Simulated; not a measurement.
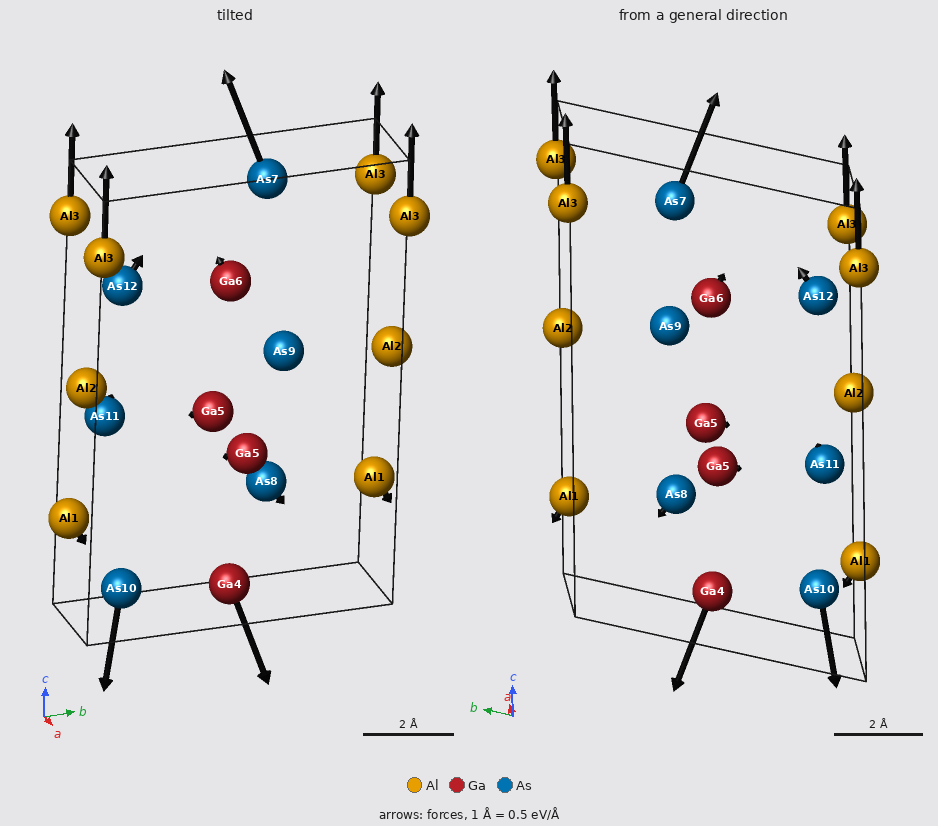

The figure gives a spheres-only picture of the atoms, viewed slightly off an axis and from a general direction. The wireframe shows the simulation cell. The arrows are the computed forces on the atoms.

System: AlGaAs₂. The numbers come from an electronic-structure code, DFT r2SCAN, scalar-relativistic, plane waves, PAW, using a 500 eV plane-wave basis, k-grid 7×4×3, Gaussian smearing of 0.05 eV, no spin polarisation.

Q: Could this be the end point of a relaxation?

A: No. The atoms still feel forces of up to about 1.2 eV/Å, far above a usual threshold of 0.01 to 0.03 eV/Å.

Origin of the cell: a structure listed in the Materials Project. The crystal was then opened or pressed together across a cut. It was run through an electronic-structure code as a DFT input.

Time and hardware: the r2SCAN single point behind this (12 atoms in its input) needed 53 s of wall time on 2 threads of virtual AMD Turin (Zen 5), with a peak memory of 1.6 GiB. The host was shared, and the program was a development build.
